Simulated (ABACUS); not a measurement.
Electronic-structure run of Cu (part 1 of 2)

- system: Cu (Fm-3m, 1 atom in the cell)
- method: Kohn-Sham DFT of a periodic cell, rSCAN, SG15 ONCV 1.2 PBE, no spin polarisation (ABACUS 3.10.1)

The structure derives from an entry of the Crystallography Open Database.

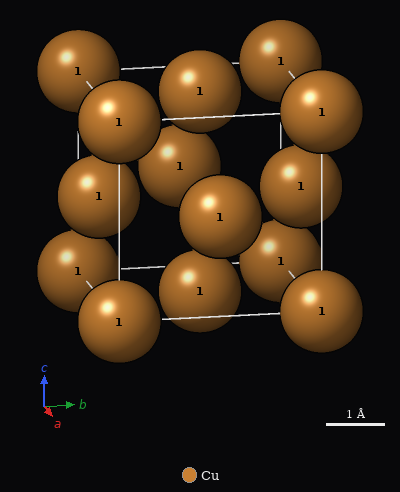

Fig. 1: The structure (spheres-only view of the cell 4 times as large as that of the calculation, set on its symmetry axes, seen slightly off an axis; atoms are numbered from 1 in the order of the input).

Input:
```python
"""ABACUS run from a structure file: ASE reads it, the script writes STRU, KPT and INPUT."""
import re
import subprocess
from ase.io import read
from ase.units import Bohr

atoms = read("Cu.xyz")
atoms = atoms[(-atoms.numbers).argsort(kind="stable")]  # ABACUS lists atoms element by element
pseudo = {'Cu': 'Cu_ONCV_PBE-1.2.upf'}
orbital = {}
magmoms = None
kmesh = [8, 8, 8]
params = {
    'suffix': 'Cu',
    'calculation': 'scf',
    'basis_type': 'pw',
    'pseudo_dir': './',
    'symmetry': 1,
    'dft_functional': 'MGGA_X_RSCAN+MGGA_C_RSCAN',
    'ecutwfc': 106,
    'pseudo_rcut': 10,
    'nspin': 1,
    'nbands': 20,
    'ks_solver': 'dav',
    'smearing_method': 'fd',
    'smearing_sigma': 0.00367493,
    'scf_thr': 1e-08,
    'scf_nmax': 100,
    'mixing_type': 'broyden',
    'mixing_beta': 0.7,
    'cal_force': 1,
    'cal_stress': 1,
    'mixing_tau': 1,
    'out_chg': 1,
    'kpar': 4,
}

symbols = atoms.get_chemical_symbols()
elements = list(dict.fromkeys(symbols))
lines = ["ATOMIC_SPECIES"] + [f"{e} {atoms.get_masses()[symbols.index(e)]:.4f} {pseudo[e]}" for e in elements]
if orbital:
    lines += ["", "NUMERICAL_ORBITAL"] + [orbital[e] for e in elements]
lines += ["", "LATTICE_CONSTANT", f"{1 / Bohr:.10f}", "", "LATTICE_VECTORS"]
lines += [" ".join(f"{x:.10f}" for x in v) for v in atoms.cell]
lines += ["", "ATOMIC_POSITIONS", "Direct"]
for e in elements:
    lines += ["", e, "0.0", str(symbols.count(e))]
    for i, p in enumerate(atoms.get_scaled_positions(wrap=False)):
        if symbols[i] == e:
            mag = "" if magmoms is None else " mag " + " ".join(str(x) for x in (magmoms[i] if isinstance(magmoms[i], list) else [magmoms[i]]))
            lines.append(" ".join(f"{x:.10f}" for x in p) + " 1 1 1" + mag)
open("STRU", "w").write("\n".join(lines) + "\n")
open("KPT", "w").write("K_POINTS\n0\nGamma\n%d %d %d 0 0 0\n" % tuple(kmesh))
open("INPUT", "w").write("INPUT_PARAMETERS\n" + "".join(f"{k:<20s}{v}\n" for k, v in params.items()))

done = subprocess.run(['mpirun', '-np', '4', 'abacus'])
if done.returncode:
    raise SystemExit(done.returncode)
log = open("OUT.Cu/running_scf.log").read()
print("final energy (eV):", re.findall(r"FINAL_ETOT_IS (\S+)", log))
```

File Cu.xyz:
```
1
Lattice="0.0000000000 1.8075000000 1.8075000000 1.8075000000 0.0000000000 1.8075000000 1.8075000000 1.8075000000 0.0000000000" Properties=species:S:1:pos:R:3 pbc="T T T"
Cu     0.0000000000      0.0000000000      0.0000000000
```

File INPUT:
```
INPUT_PARAMETERS
suffix              Cu
calculation         scf
basis_type          pw
pseudo_dir          ./
symmetry            1
dft_functional      MGGA_X_RSCAN+MGGA_C_RSCAN
ecutwfc             106
pseudo_rcut         10
nspin               1
nbands              20
ks_solver           dav
smearing_method     fd
smearing_sigma      0.00367493
scf_thr             1e-08
scf_nmax            100
mixing_type         broyden
mixing_beta         0.7
cal_force           1
cal_stress          1
mixing_tau          1
out_chg             1
kpar                4
```

File STRU:
```
ATOMIC_SPECIES
Cu 63.5460 Cu_ONCV_PBE-1.2.upf

LATTICE_CONSTANT
1.8897261258

LATTICE_VECTORS
0.0000000000 1.8075000000 1.8075000000
1.8075000000 0.0000000000 1.8075000000
1.8075000000 1.8075000000 0.0000000000

ATOMIC_POSITIONS
Direct

Cu
0.0
1
0.0000000000 0.0000000000 -0.0000000000 1 1 1
```

File KPT:
```
K_POINTS
0
Gamma
8 8 8 0 0 0
```

Launched with:
```bash
OMP_NUM_THREADS=1 python run_abacus.py > log
```

Output:
```
ABACUS v3.10.1

               Atomic-orbital Based Ab-initio Computation at UStc

 ------------------------------------------------------------------------------------

 READING GENERAL INFORMATION
                           global_out_dir = OUT.Cu/
                           global_in_card = INPUT
                               pseudo_dir = ./
                              orbital_dir =
                                    DSIZE = 4
                                    GSIZE = 1

 READING UNITCELL INFORMATION
                                    ntype = 1
                  lattice constant (Bohr) = 1.88973
              lattice constant (Angstrom) = 1

 READING ATOM TYPE 1
                               atom label = Cu
                      L=0, number of zeta = 1
                      L=1, number of zeta = 1
                      L=2, number of zeta = 1
             number of atom for this type = 1

                        TOTAL ATOM NUMBER = 1
DIRECT COORDINATES
    atom                   x                   y                   z     mag                  vx                  vy                  vz
taud_Cu1            0.0000000000        0.0000000000        0.0000000000  0.0000        0.0000000000        0.0000000000        0.0000000000

                          Volume (Bohr^3) = 79.7006
                             Volume (A^3) = 11.8104

 Lattice vectors: (Cartesian coordinate: in unit of a_0)
                   +0             +1.8075             +1.8075
              +1.8075                  +0             +1.8075
              +1.8075             +1.8075                  +0
 Reciprocal vectors: (Cartesian coordinate: in unit of 2 pi/a_0)
            -0.276625           +0.276625           +0.276625
            +0.276625           -0.276625           +0.276625
            +0.276625           +0.276625           -0.276625
 The esolver type has been set to : ksdft_pw

                PAO radial cut off (Bohr) = 10

 Read in pseudopotential file is Cu_ONCV_PBE-1.2.upf
                     pseudopotential type = NC
          exchange-correlation functional = PBE
                 nonlocal core correction = 0
                        valence electrons = 19
                                     lmax = 2
                           number of zeta = 0
                     number of projectors = 6
                           L of projector = 0
                           L of projector = 0
                           L of projector = 1
                           L of projector = 1
                           L of projector = 2
                           L of projector = 2
 XC functional updated to : MGGA_X_RSCAN+MGGA_C_RSCAN
          exchange-correlation functional = MGGA_X_RSCAN+MGGA_C_RSCAN
     initial pseudo atomic orbital number = 0

 SETUP THE ELECTRONS NUMBER
            electron number of element Cu = 19
      total electron number of element Cu = 19
            AUTOSET number of electrons:  = 19
                           occupied bands = 10
                                   NBANDS = 20
                                   NLOCAL = 9

%%%%%%%%%%%%%%%%%%%%%%%%%%%%%%%%%%%%%%%%%%%%%%%%%%%%%%%%%%%%%%%%%%%%%%%%%%%%%%%%%%%%%%%%%%%%%%%%%%%%%%%%%%
 Warning: the number of valence electrons in pseudopotential > 11 for Cu: [Ar] 3d10 4s1
 Pseudopotentials with additional electrons can yield (more) accurate outcomes, but may be less efficient.
 If you're confident that your chosen pseudopotential is appropriate, you can safely ignore this warning.
%%%%%%%%%%%%%%%%%%%%%%%%%%%%%%%%%%%%%%%%%%%%%%%%%%%%%%%%%%%%%%%%%%%%%%%%%%%%%%%%%%%%%%%%%%%%%%%%%%%%%%%%%%

 SETUP THE PLANE WAVE BASIS
 energy cutoff for charge/potential (unit:Ry) = 424
            fft grid for charge/potential = [ 32, 32, 32 ]
                        fft grid division = [ 1, 1, 1 ]
        big fft grid for charge/potential = [ 32, 32, 32 ]
                                     nbxx = 32768
                                     nrxx = 32768

 SETUP PLANE WAVES FOR CHARGE/POTENTIAL
                    number of plane waves = 11791
                         number of sticks = 673

 PARALLEL PW FOR CHARGE/POTENTIAL
     PROC   COLUMNS(POT)             PW
        1            673          11791
 --------------- sum -------------------
        1            673          11791
                            number of |g| = 169
                                  max |g| = 38.2607
                                  min |g| = 0

----------- Double Check Mixing Parameters Begin ------------
mixing_type: broyden
mixing_beta: 0.7
mixing_gg0: 1
mixing_gg0_min: 0.1
mixing_ndim: 8
----------- Double Check Mixing Parameters End ------------

 LATTICE VECTORS: (CARTESIAN COORDINATE: IN UNIT OF A0)
                   +0             +1.8075             +1.8075
              +1.8075                  +0             +1.8075
              +1.8075             +1.8075                  +0
                       right hand lattice = 1
                                   NORM_A = 2.55619
                                   NORM_B = 2.55619
                                   NORM_C = 2.55619
                           ALPHA (DEGREE) = 60
                           BETA  (DEGREE) = 60
                           GAMMA (DEGREE) = 60

 The lattice vectors have been changed (STRU_SIMPLE.cif)

(for optimal symmetric configuration:)
                             BRAVAIS TYPE = 3
                     BRAVAIS LATTICE NAME = 03. Cubic F (face-centered)
                                    ibrav = 3
                                    IBRAV = 3
                                  BRAVAIS = FACE CENTERED CUBIC
                       LATTICE CONSTANT A = 3.615
Original cell was already a primitive cell.
                        ROTATION MATRICES = 48
              PURE POINT GROUP OPERATIONS = 48
                   SPACE GROUP OPERATIONS = 48
                              POINT GROUP = O_h
               POINT GROUP IN SPACE GROUP = O_h

 SETUP K-POINTS
                                    nspin = 1
                   Input type of k points = Monkhorst-Pack(Gamma)
                                   nkstot = 512
                       right hand lattice = 1
(for reciprocal lattice: )
                             BRAVAIS TYPE = 2
                     BRAVAIS LATTICE NAME = 02. Cubic I (body-centered)
                                    ibrav = 2
                       right hand lattice = 1
(for k-lattice: )
                             BRAVAIS TYPE = 2
                     BRAVAIS LATTICE NAME = 02. Cubic I (body-centered)
                                    ibrav = 2
                       right hand lattice = 1
                        ROTATION MATRICES = 48
                               nkstot_ibz = 29
K-POINTS REDUCTION ACCORDING TO SYMMETRY
     IBZ    DIRECT_X    DIRECT_Y    DIRECT_Z  WEIGHT  ibz2bz
       1  0.00000000  0.00000000  0.00000000  0.0020       0
       2  0.12500000  0.12500000  0.12500000  0.0156       1
       3  0.25000000  0.25000000  0.25000000  0.0156       2
       4  0.37500000  0.37500000  0.37500000  0.0156       3
       5  0.50000000  0.50000000  0.50000000  0.0078       4
       6  0.12500000  0.12500000  0.00000000  0.0117       9
       7  0.25000000  0.25000000  0.12500000  0.0469      10
       8  0.37500000  0.37500000  0.25000000  0.0469      11
       9  0.50000000  0.50000000  0.37500000  0.0469      12
      10  0.50000000  0.37500000  0.37500000  0.0469      13
      11  0.37500000  0.25000000  0.25000000  0.0469      14
      12  0.12500000  0.12500000  0.25000000  0.0234      15
      13  0.25000000  0.25000000  0.00000000  0.0117      18
      14  0.37500000  0.37500000  0.12500000  0.0469      19
      15  0.50000000  0.50000000  0.25000000  0.0469      20
      16 -0.37500000  0.37500000  0.37500000  0.0469      21
      17  0.50000000  0.25000000  0.25000000  0.0234      22
      18  0.37500000  0.37500000  0.00000000  0.0117      27
      19  0.50000000  0.50000000  0.12500000  0.0469      28
      20 -0.25000000  0.37500000  0.37500000  0.0234      29
      21  0.50000000  0.50000000  0.00000000  0.0059      36
      22  0.37500000  0.25000000  0.12500000  0.0469      83
      23  0.50000000  0.37500000  0.25000000  0.0938      84
      24  0.50000000  0.37500000 -0.37500000  0.0469      85
      25  0.50000000  0.37500000  0.12500000  0.0469      92
      26  0.50000000  0.37500000 -0.25000000  0.0938      93
      27 -0.37500000  0.37500000  0.25000000  0.0469      94
      28 -0.12500000  0.50000000  0.37500000  0.0234     101
      29  0.50000000  0.25000000 -0.25000000  0.0117     166

                               nkstot now = 29
[... K-POINTS DIRECT COORDINATES: 29 rows ...]

           k-point number in this process = 8
       minimum distributed K point number = 7
[... stars of the k points ...]

[... K-POINTS CARTESIAN COORDINATES: 8 rows ...]

[... K-POINTS DIRECT COORDINATES: 8 rows ...]

 SETUP PLANE WAVES FOR WAVE FUNCTIONS
     energy cutoff for wavefunc (unit:Ry) = 106
              fft grid for wave functions = [ 32, 32, 32 ]
                    number of plane waves = 1837
                         number of sticks = 199

 PARALLEL PW FOR WAVE FUNCTIONS
     PROC   COLUMNS(POT)             PW
        1            199           1837
 --------------- sum -------------------
        1            199           1837

 SETUP NONLOCAL PSEUDOPOTENTIALS IN PLANE WAVE BASIS
 Cu non-local projectors:
 projector 1 L=0
 projector 2 L=0
 projector 3 L=1
 projector 4 L=1
 projector 5 L=2
 projector 6 L=2
      TOTAL NUMBER OF NONLOCAL PROJECTORS = 18

 Init Non-Local PseudoPotential table :
 Init Non-Local-Pseudopotential done.

                                     npwx = 1476

 -------------------------------------------
 SELF-CONSISTENT
 -------------------------------------------
                                 init_chg = atomic

 PW ALGORITHM --------------- ION=   1  ELEC=   1--------------------------------
 Notice: Threshold on eigenvalues was too large.
 hsover_error=0.19 > DRHO=0.0156364
 Origin diag ethr = 0.01
 New diag ethr = 8.22969e-05

 Density error is 0.0153980535507
                          Error Threshold = 8.22968961127e-05
----------------------------------------------------------
     Energy           Rydberg                 eV
----------------------------------------------------------
 E_KohnSham     -365.3215205319      -4970.4542812583
 E_Harris       -363.6738443715      -4948.0364970174
 E_Fermi        1.1861841635         16.1388635003
----------------------------------------------------------

 PW ALGORITHM --------------- ION=   1  ELEC=   2--------------------------------
```
